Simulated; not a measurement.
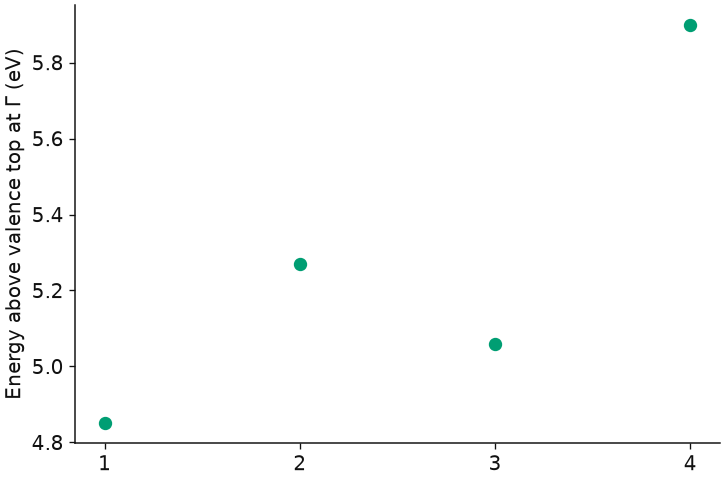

Lowest conduction level at Γ, counted from the valence-band top at Γ, by several methods on one cell of CsCl-type CsCl, space group Pm-3m, 2 atoms in the cell; cubic a = 4.123 Å. All runs are without spin-orbit coupling and carry no moments.

Which column is which method? They are r2SCAN, LDA, PBEsol and PBE.

1 is LDA; 2 is PBE; 3 is PBEsol; 4 is r2SCAN.

| method | program | Γ (eV) |
| --- | --- | --- |
| LDA | LAPW | 4.85 |
| PBEsol | LAPW | 5.06 |
| PBE | LAPW | 5.27 |
| r2SCAN | LAPW | 5.90 |

Settings. LDA: all-electron LAPW, 6×6×6 k mesh, Fermi-Dirac smearing of 0.03 eV. PBEsol: all-electron LAPW, 6×6×6 k mesh, Fermi-Dirac smearing of 0.03 eV. PBE: all-electron LAPW, 6×6×6 k mesh, Fermi-Dirac smearing of 0.03 eV. r2SCAN: all-electron LAPW, 6×6×6 k mesh, Fermi-Dirac smearing of 0.03 eV.

Spin-orbit coupling is left out, which matters for Cs. LDA, GGA and most meta-GGA functionals understate gaps.

Timing: 4 timed runs behind this (inputs of 2 atoms) took 6.3 to 8.9 s of wall time each, on one thread of Arm Neoverse V1 (where recorded). Some hosts were shared, and the program was a development build.
